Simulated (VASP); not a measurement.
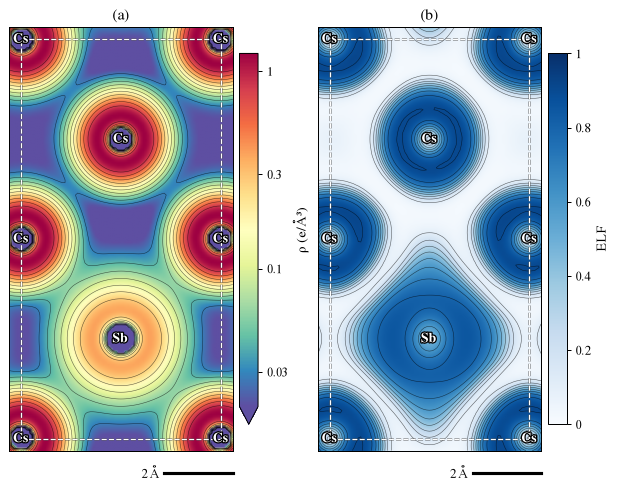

Figure. Cs₃Sb. (a) valence electron density; (b) ELF on the (100) plane of the conventional cell.

Space group I4/mmm; a cell that goes back to a database of computed crystals (as listed there, or changed since), not necessarily the ambient phase.

Theory: Kohn-Sham DFT of a periodic cell, PBEsol, VASP PAW PBE potentials, recommended (VASP 6.6.1).

Core electrons are frozen (PAW), and the valence fields are smoothed inside the atomic spheres.

> Describe what can be read from this map.

- The plane passes through Cs and Sb nuclei.
- Cs–Sb (4.12 Å): ρ at the midpoint is about 0.06 e/Å³; the ELF is about 0.20 at the midpoint and 0.10 at its lowest between the atoms (no shared electron pair shows on this line).
- Between the atoms the lowest density in this plane is 0.01 e/Å³.
- The features right at Cs lie inside the PAW spheres, where the map follows smoothed inner orbitals and isn't to be read closely.

The PBEsol single point behind this (4 atoms in its input) needed 2.5 min of wall time on one MPI rank of Intel Xeon Platinum 8488C (Sapphire Rapids). Launch command: `mpirun -np 1 vasp_std > vasp.out`. The host was shared with other jobs, which can slow a run.
